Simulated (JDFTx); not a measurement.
BP: geometry relaxation (part 2 of 2)

The same run, continued: BP (F-43m, 2 atoms in the cell); Kohn-Sham DFT of a periodic cell, PBE, PseudoDojo-SR-PBE-0.5-standard, no spin polarisation (JDFTx 1.7.0 (patched build)); cutoff 1034.03 eV, 10×10×10 k-mesh, fermi-dirac of 0.05 eV. The structure derives from an entry of the Crystallography Open Database.

Geometry of the input (Å; fractional positions):
```
0.0000  2.2690  2.2690
2.2690  0.0000  2.2690
2.2690  2.2690  0.0000
P  0.7500  0.7500  0.7500
B  0.0000  0.0000  0.0000
```

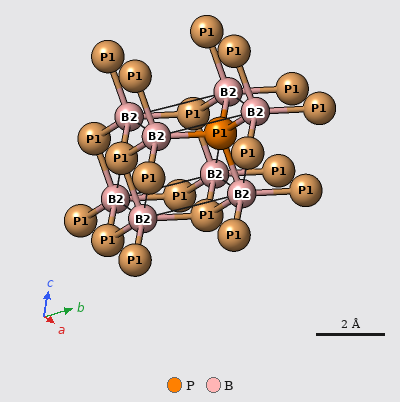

Fig. 1: The geometry at step 2 of the log (ball-and-stick view of the cell of the calculation, seen slightly off an axis; neighbours outside the cell are drawn fainter; atoms are numbered from 1 in the order of the input).

**Log, continued**
```
-------- Electronic minimization -----------
Will mix electronic density at each iteration.
	FillingsUpdate:  mu: +0.361631436  nElectrons: 8.000000
	FillingsUpdate:  mu: +0.361102324  nElectrons: 8.000000
SCF: Cycle:  0   F: -9.484969196751994   dF: -3.849e-07   |Residual|: 2.171e-04   |deigs|: 2.480e-05
	FillingsUpdate:  mu: +0.361104328  nElectrons: 8.000000
SCF: Cycle:  1   F: -9.484969261895998   dF: -6.514e-08   |Residual|: 8.814e-05   |deigs|: 2.364e-05
	FillingsUpdate:  mu: +0.361109896  nElectrons: 8.000000
SCF: Cycle:  2   F: -9.484969270803461   dF: -8.907e-09   |Residual|: 2.158e-05   |deigs|: 2.468e-05
	FillingsUpdate:  mu: +0.361112669  nElectrons: 8.000000
SCF: Cycle:  3   F: -9.484969271289149   dF: -4.857e-10   |Residual|: 1.102e-05   |deigs|: 3.119e-05
	FillingsUpdate:  mu: +0.361114437  nElectrons: 8.000000
SCF: Cycle:  4   F: -9.484969271476363   dF: -1.872e-10   |Residual|: 4.186e-06   |deigs|: 2.922e-05
SCF: Converged (|Delta E|<1.000000e-09 for 2 iters).

Setting wave functions to eigenvectors of Hamiltonian
# Lattice vectors:
R =
[            0      4.29013      4.29013  ]
[      4.29013            0      4.29013  ]
[      4.29013      4.29013            0  ]
unit cell volume = 157.921

# Strain tensor in Cartesian coordinates:
[  0.000545788            0            0  ]
[            0  0.000545788            0  ]
[            0            0  0.000545788  ]

# Stress tensor in Cartesian coordinates [Eh/a0^3]:
[ -2.44748e-05            0            0  ]
[            0 -2.44748e-05            0  ]
[            0            0 -2.44748e-05  ]

# Ionic positions in lattice coordinates:
ion P   0.750000000000000   0.750000000000000   0.750000000000000 1
ion B  -0.000000000000000   0.000000000000000  -0.000000000000000 1

# Forces in Cartesian coordinates:
force P   0.000000000000000   0.000000000000000  -0.000000000000000 1
force B  -0.000000000000000  -0.000000000000000  -0.000000000000000 1

# Energy components:
   Eewald =      -10.4858966976735939
       EH =        0.6313952241856331
     Eloc =       -2.3922469161637769
      Enl =        1.0304922715140334
      Exc =       -3.3211140242456620
 Exc_core =        0.4118758252928208
       KE =        4.6405250472344139
-------------------------------------
     Etot =       -9.4849692698561316
       TS =        0.0000000016202316
-------------------------------------
        F =       -9.4849692714763627

LatticeMinimize: Iter:   1  F: -9.484969271476363  |grad|_K:  1.239e-03  alpha:  3.000e+00  linmin: -1.000e+00

#--- Lowdin population analysis ---
# oxidation-state P +0.714
# oxidation-state B -0.657

-------- Electronic minimization -----------
Will mix electronic density at each iteration.
	FillingsUpdate:  mu: +0.361114437  nElectrons: 8.000000
	FillingsUpdate:  mu: +0.359065528  nElectrons: 8.000000
SCF: Cycle:  0   F: -9.484976735050548   dF: -5.827e-06   |Residual|: 9.270e-04   |deigs|: 5.777e-05
	FillingsUpdate:  mu: +0.359076428  nElectrons: 8.000000
SCF: Cycle:  1   F: -9.484977676579859   dF: -9.415e-07   |Residual|: 2.967e-04   |deigs|: 4.231e-05
	FillingsUpdate:  mu: +0.359094222  nElectrons: 8.000000
SCF: Cycle:  2   F: -9.484977776652011   dF: -1.001e-07   |Residual|: 7.987e-05   |deigs|: 3.233e-05
	FillingsUpdate:  mu: +0.359108823  nElectrons: 8.000000
SCF: Cycle:  3   F: -9.484977782123321   dF: -5.471e-09   |Residual|: 2.664e-05   |deigs|: 3.123e-05
	FillingsUpdate:  mu: +0.359110718  nElectrons: 8.000000
SCF: Cycle:  4   F: -9.484977783663533   dF: -1.540e-09   |Residual|: 9.341e-06   |deigs|: 2.264e-05
	FillingsUpdate:  mu: +0.359111612  nElectrons: 8.000000
SCF: Cycle:  5   F: -9.484977783897483   dF: -2.339e-10   |Residual|: 8.073e-07   |deigs|: 2.201e-05
	FillingsUpdate:  mu: +0.359111697  nElectrons: 8.000000
SCF: Cycle:  6   F: -9.484977783946759   dF: -4.928e-11   |Residual|: 6.448e-07   |deigs|: 2.144e-05
SCF: Converged (|Delta E|<1.000000e-09 for 2 iters).

Setting wave functions to eigenvectors of Hamiltonian
# Lattice vectors:
R =
[            0      4.29619      4.29619  ]
[      4.29619            0      4.29619  ]
[      4.29619      4.29619            0  ]
unit cell volume = 158.592

# Strain tensor in Cartesian coordinates:
[   0.00195915            0            0  ]
[            0   0.00195915            0  ]
[            0            0   0.00195915  ]

# Stress tensor in Cartesian coordinates [Eh/a0^3]:
[ -1.00239e-06            0            0  ]
[            0 -1.00239e-06            0  ]
[            0            0 -1.00239e-06  ]

# Ionic positions in lattice coordinates:
ion P   0.750000000000000   0.750000000000000   0.750000000000000 1
ion B   0.000000000000000  -0.000000000000000  -0.000000000000000 1

# Forces in Cartesian coordinates:
force P  -0.000000000000000   0.000000000000000   0.000000000000000 1
force B   0.000000000000000   0.000000000000000  -0.000000000000000 1

# Energy components:
   Eewald =      -10.4711053177137572
       EH =        0.6333347716360240
     Eloc =       -2.4034854013445242
      Enl =        1.0305715255587560
      Exc =       -3.3183556739689659
 Exc_core =        0.4118758217603943
       KE =        4.6321864916619697
-------------------------------------
     Etot =       -9.4849777824101018
       TS =        0.0000000015366562
-------------------------------------
        F =       -9.4849777839467588

LatticeMinimize: Iter:   2  F: -9.484977783946759  |grad|_K:  5.097e-05  alpha:  1.000e+00  linmin: -1.000e+00

#--- Lowdin population analysis ---
# oxidation-state P +0.710
# oxidation-state B -0.653

-------- Electronic minimization -----------
Will mix electronic density at each iteration.
	FillingsUpdate:  mu: +0.359111697  nElectrons: 8.000000
	FillingsUpdate:  mu: +0.359029599  nElectrons: 8.000000
SCF: Cycle:  0   F: -9.484977789765995   dF: -2.353e-09   |Residual|: 2.659e-05   |deigs|: 1.581e-05
	FillingsUpdate:  mu: +0.359029531  nElectrons: 8.000000
SCF: Cycle:  1   F: -9.484977798192469   dF: -8.426e-09   |Residual|: 1.935e-05   |deigs|: 3.126e-05
	FillingsUpdate:  mu: +0.359030546  nElectrons: 8.000000
SCF: Cycle:  2   F: -9.484977798526511   dF: -3.340e-10   |Residual|: 4.736e-06   |deigs|: 1.979e-05
	FillingsUpdate:  mu: +0.359030820  nElectrons: 8.000000
SCF: Cycle:  3   F: -9.484977798551315   dF: -2.480e-11   |Residual|: 4.632e-06   |deigs|: 2.720e-05
SCF: Converged (|Delta E|<1.000000e-09 for 2 iters).

Setting wave functions to eigenvectors of Hamiltonian
# Lattice vectors:
R =
[            0      4.29643      4.29643  ]
[      4.29643            0      4.29643  ]
[      4.29643      4.29643            0  ]
unit cell volume = 158.619

# Strain tensor in Cartesian coordinates:
[   0.00201596            0            0  ]
[            0   0.00201596            0  ]
[            0            0   0.00201596  ]

# Stress tensor in Cartesian coordinates [Eh/a0^3]:
[ -5.94793e-08            0            0  ]
[            0 -5.94793e-08            0  ]
[            0            0 -5.94793e-08  ]

# Ionic positions in lattice coordinates:
ion P   0.750000000000000   0.750000000000000   0.750000000000000 1
ion B   0.000000000000000   0.000000000000000  -0.000000000000000 1

# Forces in Cartesian coordinates:
force P   0.000000000000000   0.000000000000000  -0.000000000000000 1
force B   0.000000000000000   0.000000000000000   0.000000000000000 1

# Energy components:
   Eewald =      -10.4705116366635629
       EH =        0.6334141463462800
     Eloc =       -2.4039436103594842
      Enl =        1.0305793832011161
      Exc =       -3.3182457375534096
 Exc_core =        0.4118758216345544
       KE =        4.6318538363764423
-------------------------------------
     Etot =       -9.4849777970180646
       TS =        0.0000000015332503
-------------------------------------
        F =       -9.4849777985513146

LatticeMinimize: Iter:   3  F: -9.484977798551315  |grad|_K:  3.025e-06  alpha:  1.000e+00  linmin: -1.000e+00

#--- Lowdin population analysis ---
# oxidation-state P +0.710
# oxidation-state B -0.653

-------- Electronic minimization -----------
Will mix electronic density at each iteration.
	FillingsUpdate:  mu: +0.359030820  nElectrons: 8.000000
	FillingsUpdate:  mu: +0.359026794  nElectrons: 8.000000
SCF: Cycle:  0   F: -9.484977798612430   dF: -4.325e-12   |Residual|: 1.092e-06   |deigs|: 2.389e-05
	FillingsUpdate:  mu: +0.359026842  nElectrons: 8.000000
SCF: Cycle:  1   F: -9.484977798643181   dF: -3.075e-11   |Residual|: 8.416e-07   |deigs|: 3.238e-05
SCF: Converged (|Delta E|<1.000000e-09 for 2 iters).

Setting wave functions to eigenvectors of Hamiltonian
# Lattice vectors:
R =
[            0      4.29645      4.29645  ]
[      4.29645            0      4.29645  ]
[      4.29645      4.29645            0  ]
unit cell volume = 158.62

# Strain tensor in Cartesian coordinates:
[   0.00201921            0            0  ]
[            0   0.00201921            0  ]
[            0            0   0.00201921  ]

# Stress tensor in Cartesian coordinates [Eh/a0^3]:
[ -1.61042e-08            0            0  ]
[            0 -1.61042e-08            0  ]
[            0            0 -1.61042e-08  ]

# Ionic positions in lattice coordinates:
ion P   0.750000000000000   0.750000000000000   0.750000000000000 1
ion B   0.000000000000000   0.000000000000000  -0.000000000000000 1

# Forces in Cartesian coordinates:
force P  -0.000000000000000   0.000000000000000  -0.000000000000000 1
force B  -0.000000000000000  -0.000000000000000   0.000000000000000 1

# Energy components:
   Eewald =      -10.4704776510070960
       EH =        0.6334172963915936
     Eloc =       -2.4039625532013003
      Enl =        1.0305743247508325
      Exc =       -3.3182386906181462
 Exc_core =        0.4118758216268316
       KE =        4.6318336549473127
-------------------------------------
     Etot =       -9.4849777971099734
       TS =        0.0000000015332081
-------------------------------------
        F =       -9.4849777986431807

LatticeMinimize: Iter:   4  F: -9.484977798643181  |grad|_K:  8.190e-07  alpha:  1.000e+00  linmin: -1.000e+00
LatticeMinimize: Converged (|Delta F|<1.000000e-06 for 2 iters).

#--- Lowdin population analysis ---
# oxidation-state P +0.710
# oxidation-state B -0.653

Dumping 'run.eigStats' ...
	eMin: -0.229555 at state 0 ( [ +0.000000 +0.000000 +0.000000 ] spin 0 )
	HOMO: +0.336554 at state 0 ( [ +0.000000 +0.000000 +0.000000 ] spin 0 )
	mu  : +0.359027
	LUMO: +0.382844 at state 27 ( [ +0.000000 +0.400000 +0.400000 ] spin 0 )
	eMax: +0.892819 at state 30 ( [ +0.000000 +0.500000 +0.500000 ] spin 0 )
	HOMO-LUMO gap: +0.046290
	Optical gap  : +0.124883 at state 0 ( [ +0.000000 +0.000000 +0.000000 ] spin 0 )
Done!
```

**Trajectory as extended XYZ (Å, eV, eV/Å), 5 frames, from step=0 to step=4**
```
2
Lattice="0.0000 2.2690 2.2690 2.2690 0.0000 2.2690 2.2690 2.2690 0.0000" Properties=species:S:1:pos:R:3:forces:R:3 step=0 energy=-258.09896
P     3.4035    3.4035    3.4035    0.0000   0.0000   0.0000
B     0.0000    0.0000    0.0000    0.0000   0.0000   0.0000
2
Lattice="0.0000 2.2702 2.2702 2.2702 0.0000 2.2702 2.2702 2.2702 0.0000" Properties=species:S:1:pos:R:3:forces:R:3 step=1 energy=-258.09916
P     3.4054    3.4054    3.4054    0.0000   0.0000   0.0000
B     0.0000    0.0000    0.0000    0.0000   0.0000   0.0000
2
Lattice="0.0000 2.2734 2.2734 2.2734 0.0000 2.2734 2.2734 2.2734 0.0000" Properties=species:S:1:pos:R:3:forces:R:3 step=2 energy=-258.09939
P     3.4102    3.4102    3.4102    0.0000   0.0000   0.0000
B     0.0000    0.0000    0.0000    0.0000   0.0000   0.0000
2
Lattice="0.0000 2.2736 2.2736 2.2736 0.0000 2.2736 2.2736 2.2736 0.0000" Properties=species:S:1:pos:R:3:forces:R:3 step=3 energy=-258.09939
P     3.4104    3.4104    3.4104    0.0000   0.0000   0.0000
B     0.0000    0.0000    0.0000    0.0000   0.0000   0.0000
2
Lattice="0.0000 2.2736 2.2736 2.2736 0.0000 2.2736 2.2736 2.2736 0.0000" Properties=species:S:1:pos:R:3:forces:R:3 step=4 energy=-258.09939
P     3.4104    3.4104    3.4104    0.0000   0.0000   0.0000
B     0.0000    0.0000    0.0000    0.0000   0.0000   0.0000
```

**Results in brief**

- outcome: converged
- space group (tolerance 0.01 Å): F-43m (216)
- electrons treated: 8
- free energy: −258.0994 eV
- gap on the k-point mesh: 1.26 eV
- pressure: 0.00 GPa
- final volume: 23.51 Å³
- largest force (length of the vector) at the end: under 0.001 eV/Å
- final cell: a = 3.215 Å, b = 3.215 Å, c = 3.215 Å, α = 60.00°, β = 60.00°, γ = 60.00°
- hardware: 1 thread of Arm Neoverse V2, 24 GiB of memory available, shared host
